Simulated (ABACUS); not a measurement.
## Run report: CdS, geometry relaxation (part 3 of 3)

The same run, continued: CdS (4 atoms in the cell); Kohn-Sham DFT of a periodic cell, r2SCAN, SG15 ONCV 1.2 PBE, no spin polarisation (ABACUS 3.10.1); cutoff 1401.39 eV, 5×5×3 k-mesh, fermi-dirac of 0.05 eV. The structure derives from an entry of the Crystallography Open Database.

Geometry of the input (Å; fractional positions):
```
4.1500  0.0000  0.0000
-2.0750  3.5940  0.0000
0.0000  0.0000  6.7370
Cd 0.6667  0.3333  0.5000
Cd 0.3333  0.6667  0.0000
S  0.6667  0.3333  0.8750
S  0.3333  0.6667  0.3750
```

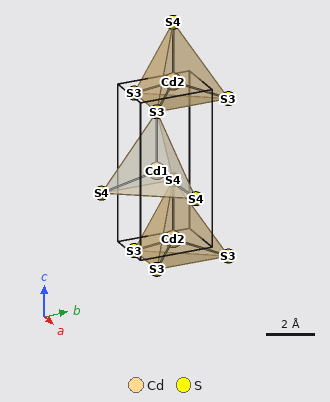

The geometry at step 1 of the log (polyhedral view of the cell of the calculation, seen slightly off an axis; polyhedra are completed across the faces of the cell; atoms are numbered from 1 in the order of the input).

Output, continued:
```
------------------------------------------------------------------------------------------

----------------------------------------------------------------
 TOTAL-STRESS (KBAR)
----------------------------------------------------------------
        -5.5360719693         0.0000000000         0.0000000000
         0.0000000000        -5.5360719693         0.0000000000
         0.0000000000         0.0000000000        -7.5001509438
----------------------------------------------------------------
 TOTAL-PRESSURE: -6.190765 KBAR

 Largest gradient in force is 0.014983 eV/A.
 Threshold is 0.020000 eV/A.

 Largest gradient in stress is 7.500151 kbar.
 Threshold is 0.500000 kbar.

 Relaxation is not converged yet!
DIRECT COORDINATES
    atom                   x                   y                   z     mag                  vx                  vy                  vz
taud_Cd1            0.6666666667        0.3333333333        0.4996846442  0.0000        0.0000000000        0.0000000000        0.0000000000
taud_Cd2            0.3333333333        0.6666666667        0.9996846442  0.0000        0.0000000000        0.0000000000        0.0000000000
taud_S1            0.6666666667        0.3333333333        0.8753153558  0.0000        0.0000000000        0.0000000000        0.0000000000
taud_S2            0.3333333333        0.6666666667        0.3753153558  0.0000        0.0000000000        0.0000000000        0.0000000000

                          Volume (Bohr^3) = 691.818526
                             Volume (A^3) = 102.516806

 Lattice vectors: (Cartesian coordinate: in unit of a_0)
            +1.005535           +0.000000           +0.000000
            -0.502768           +0.870819           +0.000000
            +0.000000           +0.000000           +1.638046
 Reciprocal vectors: (Cartesian coordinate: in unit of 2 pi/a_0)
            +0.994495           +0.574172           -0.000000
            -0.000000           +1.148344           -0.000000
            +0.000000           -0.000000           +0.610484

 -------------------------------------------
 STEP OF RELAXATION : 3
 -------------------------------------------

[... set-up of the moved cell ...]

 LCAO ALGORITHM --------------- ION=   3  ELEC=   1--------------------------------

 Density error is 0.001533557686
----------------------------------------------------------
     Energy           Rydberg                 eV
----------------------------------------------------------
 E_KohnSham     -662.8287198536      -9018.2473880544
 E_Harris       -662.5971806784      -9015.0971359615
 E_Fermi        0.5755152697         7.8302869540
----------------------------------------------------------

[... 6 further cycles ...]
 LCAO ALGORITHM --------------- ION=   3  ELEC=   8--------------------------------

 Density error is 0.000000023223
----------------------------------------------------------
     Energy           Rydberg                 eV
----------------------------------------------------------
 E_KohnSham     -662.8288593432      -9018.2492859074
 E_KS(sigma->0) -662.8288593428      -9018.2492859031
 E_Harris       -662.8288593026      -9018.2492853562
 E_band         -77.1357366381       -1049.4855377055
 E_one_elec     -421.9492787937      -5740.9144585850
 E_Hartree      216.7080444973       2948.4642076012
 E_xc           -64.6131187890       -879.1065810813
 E_Ewald        -392.9745062571      -5346.6924538337
 E_entropy(-TS) -0.0000000006        -0.0000000087
 E_descf        0.0000000000         0.0000000000
 E_exx          0.0000000000         0.0000000000
 E_Fermi        0.5759400676         7.8360666262
----------------------------------------------------------

 charge density convergence is achieved
 final etot is -9018.24928590742 eV
 EFERMI = 7.83606662617 eV

 STATE ENERGY(eV) AND OCCUPATIONS    NSPIN == 1
 1/10 kpoint (Cartesian) = 0.00000 0.00000 0.00000 (2996 pws)
       1     -97.326999       0.026667
       2     -97.326950       0.026667
       3     -57.309574       0.026667
       4     -57.309574       0.026667
       5     -57.309371       0.026667
       6     -57.309371       0.026667
       7     -57.308158       0.026667
       8     -57.307393       0.026667
       9      -5.767473       0.026667
      10      -5.356114       0.026667
      11      -0.921995       0.026667
      12      -0.911867       0.026667
      13      -0.911867       0.026667
      14      -0.828491       0.026667
      15      -0.828491       0.026667
      16      -0.516086       0.026667
      17      -0.516086       0.026667
      18      -0.430958       0.026667
      19      -0.430958       0.026667
      20      -0.104025       0.026667
      21       2.722455       0.026667
      22       6.285562       0.026667
      23       6.285562       0.026667
      24       6.975556       0.026667
      25       7.015023       0.026667
      26       7.015023       0.026667
      27       8.610136       0.000000
      28      10.188522       0.000000
      29      14.123604       0.000000
      30      14.123604       0.000000
      31      14.535315       0.000000
      32      15.375853       0.000000

 2/10 kpoint (Cartesian) = -0.19890 0.11483 0.00000 (2998 pws)
       1     -97.326997       0.160000
       2     -97.326939       0.160000
       3     -57.309747       0.160000
       4     -57.309676       0.160000
       5     -57.309581       0.160000
       6     -57.309439       0.160000
       7     -57.308099       0.160000
       8     -57.307477       0.160000
       9      -5.640842       0.160000
      10      -5.301187       0.160000
      11      -0.878310       0.160000
      12      -0.863483       0.160000
      13      -0.806727       0.160000
      14      -0.756886       0.160000
      15      -0.756713       0.160000
      16      -0.540590       0.160000
      17      -0.510217       0.160000
      18      -0.471094       0.160000
      19      -0.420212       0.160000
      20      -0.025203       0.160000
      21       2.964360       0.160000
      22       5.054108       0.160000
      23       5.536541       0.160000
      24       5.869887       0.160000
      25       6.693471       0.160000
      26       6.762387       0.160000
      27      10.012140       0.000000
      28      11.229530       0.000000
      29      13.348777       0.000000
      30      14.372474       0.000000
      31      14.587397       0.000000
      32      15.184050       0.000000

 3/10 kpoint (Cartesian) = -0.39780 0.22967 0.00000 (2998 pws)
       1     -97.327007       0.160000
       2     -97.326963       0.160000
       3     -57.310000       0.160000
       4     -57.309919       0.160000
       5     -57.309785       0.160000
       6     -57.309571       0.160000
       7     -57.307949       0.160000
       8     -57.307627       0.160000
       9      -5.413217       0.160000
      10      -5.234934       0.160000
      11      -0.825874       0.160000
      12      -0.808816       0.160000
      13      -0.658632       0.160000
      14      -0.642964       0.160000
      15      -0.589733       0.160000
      16      -0.549894       0.160000
      17      -0.461341       0.160000
      18      -0.399299       0.160000
      19      -0.323066       0.160000
      20       0.062557       0.160000
      21       3.041755       0.160000
      22       3.792741       0.160000
      23       4.382727       0.160000
      24       5.294815       0.160000
      25       5.973428       0.160000
      26       6.360886       0.160000
      27      11.012476       0.000000
      28      11.397699       0.000000
      29      12.879320       0.000000
      30      14.008073       0.000000
      31      14.698749       0.000000
      32      15.637704       0.000000

 4/10 kpoint (Cartesian) = -0.19890 0.34450 0.00000 (3004 pws)
       1     -97.327001       0.160000
       2     -97.326950       0.160000
       3     -57.309917       0.160000
       4     -57.309884       0.160000
       5     -57.309715       0.160000
       6     -57.309584       0.160000
       7     -57.307992       0.160000
       8     -57.307609       0.160000
       9      -5.461149       0.160000
      10      -5.243719       0.160000
      11      -0.835652       0.160000
      12      -0.805336       0.160000
      13      -0.692441       0.160000
      14      -0.677767       0.160000
      15      -0.562092       0.160000
      16      -0.521547       0.160000
      17      -0.511907       0.160000
      18      -0.485604       0.160000
      19      -0.376291       0.160000
      20       0.079217       0.160000
      21       3.176357       0.160000
      22       4.226213       0.160000
      23       4.516319       0.160000
      24       5.056569       0.160000
      25       6.122789       0.160000
      26       6.200163       0.160000
      27      11.230198       0.000000
      28      12.154232       0.000000
      29      13.109714       0.000000
      30      13.436481       0.000000
      31      14.690670       0.000000
      32      15.374101       0.000000

 5/10 kpoint (Cartesian) = 0.39780 0.68901 0.00000 (2994 pws)
       1     -97.326999       0.160000
       2     -97.326975       0.160000
       3     -57.309998       0.160000
       4     -57.309934       0.160000
       5     -57.309858       0.160000
       6     -57.309687       0.160000
       7     -57.307869       0.160000
       8     -57.307742       0.160000
       9      -5.323153       0.160000
      10      -5.238671       0.160000
      11      -0.835452       0.160000
      12      -0.752008       0.160000
      13      -0.638754       0.160000
      14      -0.619222       0.160000
      15      -0.563160       0.160000
      16      -0.525331       0.160000
      17      -0.476774       0.160000
      18      -0.428254       0.160000
      19      -0.075464       0.160000
      20       0.049184       0.160000
      21       3.127396       0.160000
      22       3.536363       0.160000
      23       4.322291       0.160000
      24       4.907127       0.160000
      25       5.567339       0.160000
      26       5.714173       0.160000
      27      11.891247       0.000000
      28      12.282221       0.000000
      29      12.599970       0.000000
      30      14.263172       0.000000
      31      14.597611       0.000000
      32      15.444724       0.000000

 6/10 kpoint (Cartesian) = 0.00000 0.00000 0.20349 (3004 pws)
       1     -97.326980       0.053333
       2     -97.326952       0.053333
       3     -57.309528       0.053333
       4     -57.309528       0.053333
       5     -57.309431       0.053333
       6     -57.309431       0.053333
       7     -57.307988       0.053333
       8     -57.307576       0.053333
       9      -5.662815       0.053333
      10      -5.456729       0.053333
      11      -0.895218       0.053333
      12      -0.895218       0.053333
      13      -0.853654       0.053333
      14      -0.853654       0.053333
      15      -0.828687       0.053333
      16      -0.491289       0.053333
      17      -0.491289       0.053333
      18      -0.470231       0.053333
      19      -0.448604       0.053333
      20      -0.448604       0.053333
      21       3.682107       0.053333
      22       5.533723       0.053333
      23       6.461673       0.053333
      24       6.461673       0.053333
      25       6.826019       0.053333
      26       6.826019       0.053333
      27       9.828707       0.000000
      28      10.326944       0.000000
      29      13.937193       0.000000
      30      14.281467       0.000000
      31      14.281467       0.000000
      32      14.582314       0.000000

[... levels at 4 further k points ...]

 correction force for each atom along direction 1 is 0.004649
 correction force for each atom along direction 2 is -0.002927
 correction force for each atom along direction 3 is -0.000264
------------------------------------------------------------------------------------------
 TOTAL-FORCE (eV/Angstrom)
------------------------------------------------------------------------------------------
                       Cd1         0.0000000000         0.0000000000        -0.0082486602
                       Cd2         0.0000000000         0.0000000000        -0.0082486602
                        S1         0.0000000000         0.0000000000         0.0082486602
                        S2         0.0000000000         0.0000000000         0.0082486602
------------------------------------------------------------------------------------------

----------------------------------------------------------------
 TOTAL-STRESS (KBAR)
----------------------------------------------------------------
        -0.3396263856         0.0000000000         0.0000000000
         0.0000000000        -0.3396263856         0.0000000000
         0.0000000000         0.0000000000         0.2799366325
----------------------------------------------------------------
 TOTAL-PRESSURE: -0.133105 KBAR

 Largest gradient in force is 0.008249 eV/A.
 Threshold is 0.020000 eV/A.

 Largest gradient in stress is 0.339626 kbar.
 Threshold is 0.500000 kbar.

 Relaxation is converged!

 --------------------------------------------
 !FINAL_ETOT_IS -9018.2492859074191074 eV
 --------------------------------------------
```

Trajectory as extended XYZ (Å, eV, eV/Å), 3 frames, from step=0 to step=2:
```
4
Lattice="4.1500 0.0000 0.0000 -2.0750 3.5940 0.0000 0.0000 0.0000 6.7370" Properties=species:S:1:pos:R:3:forces:R:3 step=0 energy=-9018.24054 pressure_GPa=1.29
Cd    2.0750    1.1980    3.3685    0.0000   0.0000  -0.0634
Cd    0.0000    2.3960    0.0000    0.0000   0.0000  -0.0634
S     2.0750    1.1980    5.8949    0.0000   0.0000   0.0634
S     0.0000    2.3960    2.5264    0.0000   0.0000   0.0634
4
Lattice="4.1845 0.0000 0.0000 -2.0923 3.6239 0.0000 0.0000 0.0000 6.8285" Properties=species:S:1:pos:R:3:forces:R:3 step=1 energy=-9018.24716 pressure_GPa=-0.62
Cd    2.0923    1.2080    3.4111    0.0000   0.0000   0.0150
Cd    0.0000    2.4159    6.8253    0.0000   0.0000   0.0150
S     2.0923    1.2080    5.9782    0.0000   0.0000  -0.0150
S     0.0000    2.4159    2.5639    0.0000   0.0000  -0.0150
4
Lattice="4.1730 0.0000 0.0000 -2.0865 3.6139 0.0000 0.0000 0.0000 6.7979" Properties=species:S:1:pos:R:3:forces:R:3 step=2 energy=-9018.24929 pressure_GPa=-0.01
Cd    2.0865    1.2046    3.3968    0.0000   0.0000  -0.0082
Cd    0.0000    2.4093    6.7957    0.0000   0.0000  -0.0082
S     2.0865    1.2046    5.9503    0.0000   0.0000   0.0082
S     0.0000    2.4093    2.5514    0.0000   0.0000   0.0082
```

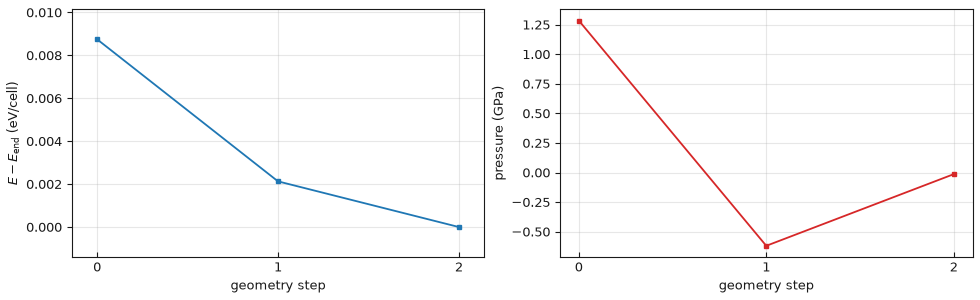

Progress of the relaxation, step by step (steps are counted from 0).

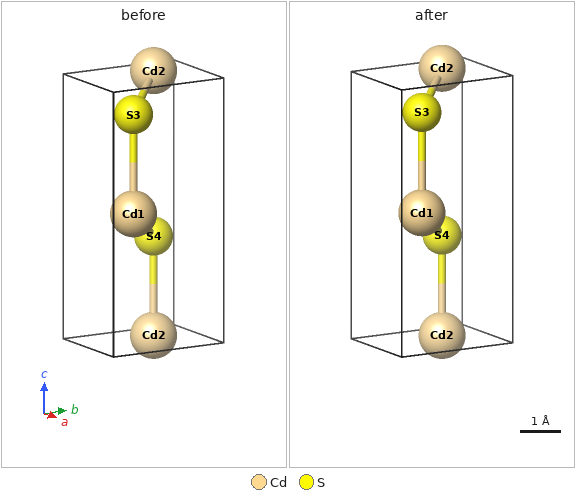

Before (left) and after (right) the relaxation, at one scale (ball-and-stick view of the cell of the calculation, seen slightly off an axis). After 2 geometry steps the energy has fallen by 8.7 meV per cell of the calculation. The largest force component goes from 0.063 to 0.0082 eV/Å. The pressure goes from 1.29 to −0.01 GPa. No atom moves by more than 0.005 Å relative to the cell. The drawn cell changes as follows: a = b 4.150 → 4.173 Å (+0.6 %), c 6.737 → 6.798 Å (+0.9 %); the volume changes by +2.0 %. Distances before and after: Cd1–S3 2.526 → 2.553 Å, Cd1–S4 2.540 → 2.553 Å. The space group stays P6_3mc (No. 186). (Atoms are counted from 1 in the order of the input.)

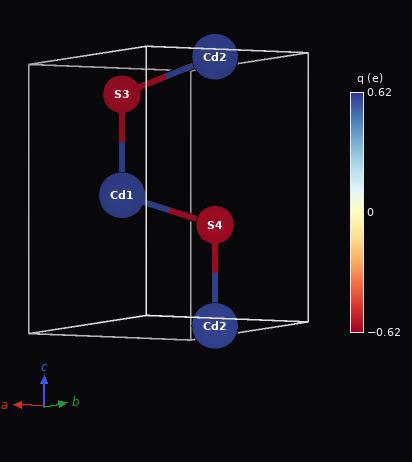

Mulliken charges, as the colour of each atom (ball-and-stick view of the cell of the calculation, seen at an oblique angle; atoms are numbered from 1 in the order of the input). By element: Cd +0.58 to +0.59 and S −0.59 to −0.58 e.

Command: `OMP_NUM_THREADS=1 mpirun -np 4 abacus > log`.
